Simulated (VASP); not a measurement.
## RhTe₂: 7 runs along one coordinate

System: RhTe₂ (3 atoms in the cell).
Method: Kohn-Sham DFT of a periodic cell, PBE, VASP PAW PBE potentials, recommended, no spin polarisation (VASP 6.6.1).

The 7 runs differ only in the geometry, by an even scaling of the cell at fixed fractional positions. The structure derives from an entry of the Crystallography Open Database.

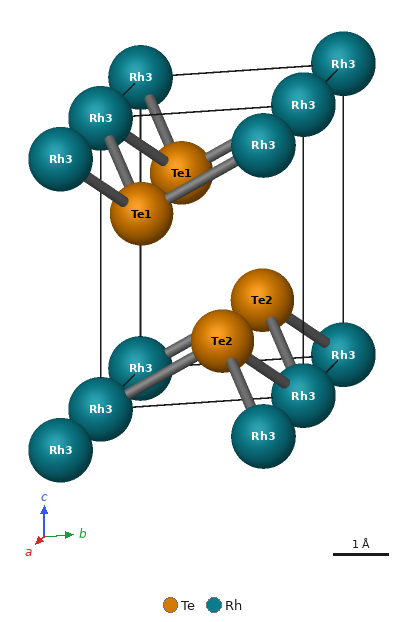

Figure 1. The structure of run 4 (ball-and-stick view of the cell of the calculation, repeated 2 × 1 × 1, seen slightly off an axis; atoms are numbered from 1 in the order of the input).

## INCAR of run 4
```
  PREC = Accurate
  ENCUT = 520
  EDIFF = 1E-7
  ISMEAR = -1
  SIGMA = 0.05
  LREAL = F
  LASPH = T
  NELM = 80
  ALGO = Normal
  ISIF = 2
  LWAVE = F
  LCHARG = F
  GGA = PE
  NBANDS = 20
```

## KPOINTS of run 4
```
Automatic mesh
0
Gamma
  8 8 5
```

## POSCAR of run 4
```
Te2Rh
1.0
    3.9200000000      0.0000000000      0.0000000000
   -1.9600000000      3.3948195828      0.0000000000
    0.0000000000      0.0000000000      5.4100000000
Te Rh
2 1
Direct
    0.6666666667      0.3333333333      0.7500000000
    0.3333333333      0.6666666667      0.2500000000
    0.0000000000      0.0000000000      0.0000000000
```

Command:
```bash
cat potpaw_PBE.64/Te/POTCAR potpaw_PBE.64/Rh_pv/POTCAR > POTCAR
mpirun -np 1 vasp_std > vasp.out
```

Run 6 has the same physical settings and fractional positions; its lattice vectors (Å) are:
```
   3.971585    0.000000    0.000000
  -1.985792    3.439493    0.000000
   0.000000    0.000000    5.481192
```

## Results, with one run withheld

```tsv
run	volume per atom (Å³)	free energy per atom, from the lowest run given (meV)	pressure (GPa)
1	22.558	71.71	11.30
2	23.038	42.26	8.38
3	23.518	21.08	5.77
4	23.998	7.26	3.46
5	24.478	0.00	1.39
6	24.958	?	?
7	25.438	2.36	−2.08
```

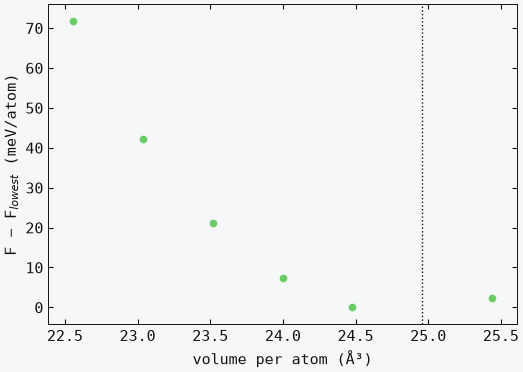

Figure 2. Free energy per atom of the runs given; the dotted line marks run 6.

What should run 6 give?

A cubic polynomial in V^(−2/3) (the Birch–Murnaghan form), fitted to the 6 runs given, misses them by under 0.01 meV per atom. With x = V^(−2/3) − 0.12084 Å⁻², it reads F = 11.963 + 8062.9 x + 1.2164e+06 x² + 4.811e+06 x³ (meV per atom). At run 6 it gives −1.42 meV per atom, and the run itself gives −1.42. The slope of the fit gives a pressure −dF/dV of −0.43 GPa there, and the run prints −0.45 GPa. The fit has its minimum at 24.841 Å³ per atom, where V d²F/dV² gives 92.3 GPa. Cell shape and fractional positions are held, so this is the stiffness under even scaling; the relaxed bulk modulus wasn't computed and can be far lower in a crystal of layers, chains or molecules like this one.

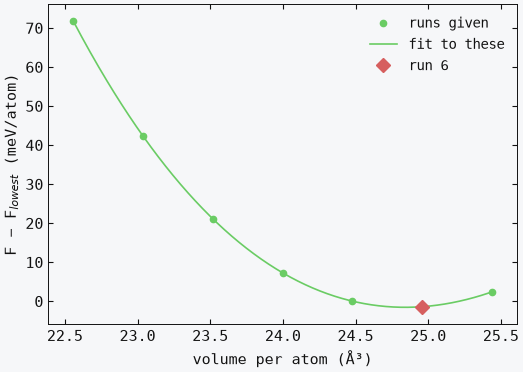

Figure 3. The fit and the withheld run.

## OSZICAR and lines of OUTCAR (run 6)
```
N       E                     dE             d eps       ncg     rms          rms(c)
DAV:   1     0.148336629482E+03    0.14834E+03   -0.13997E+04  1912   0.118E+03
DAV:   2    -0.841079371034E+01   -0.15675E+03   -0.15229E+03  1828   0.271E+02
DAV:   3    -0.148307526498E+02   -0.64200E+01   -0.63331E+01  1892   0.514E+01
DAV:   4    -0.149334780202E+02   -0.10273E+00   -0.10268E+00  1884   0.668E+00
DAV:   5    -0.149360287061E+02   -0.25507E-02   -0.25506E-02  1888   0.102E+00    0.104E+01
DAV:   6    -0.147686618021E+02    0.16737E+00   -0.36313E-01  1752   0.525E+00    0.545E+00
DAV:   7    -0.147781477079E+02   -0.94859E-02   -0.61906E-01  1668   0.451E+00    0.227E+00
DAV:   8    -0.147210675578E+02    0.57080E-01   -0.33404E-01  1708   0.442E+00    0.863E-01
DAV:   9    -0.147215236239E+02   -0.45607E-03   -0.86547E-03  1832   0.576E-01    0.538E-01
DAV:  10    -0.147212374320E+02    0.28619E-03   -0.35233E-03  1772   0.477E-01    0.104E-01
DAV:  11    -0.147212032076E+02    0.34224E-04   -0.44722E-04  1812   0.149E-01    0.336E-02
DAV:  12    -0.147212122485E+02   -0.90409E-05   -0.26771E-05  1772   0.372E-02    0.141E-02
DAV:  13    -0.147212139931E+02   -0.17446E-05   -0.85315E-06  1744   0.235E-02    0.946E-03
DAV:  14    -0.147212139634E+02    0.29637E-07   -0.67980E-07  1832   0.503E-03
   1 F= -.14721214E+02 E0= -.14715334E+02  d E =-.117608E-01
[... from OUTCAR:]
  free energy    TOTEN  =       -14.72121396 eV
  energy without entropy =      -14.70945314  energy(sigma->0) =      -14.71533355
 E-fermi :   7.5479     XC(G=0): -10.3892     alpha+bet :-13.0244
  free  energy   TOTEN  =       -14.7212139634 eV
  energy  without entropy=      -14.7094531360  energy(sigma->0) =      -14.71533355
```

Wall time of the runs with 3 atoms in the input: PBE equation of state (6 runs), 43 to 56 s each; PBE single point, 58 s. They ran on one MPI rank of Intel Xeon Platinum 8488C (Sapphire Rapids). Each time covers all that its run computed. The hosts were shared, so the times are rough.
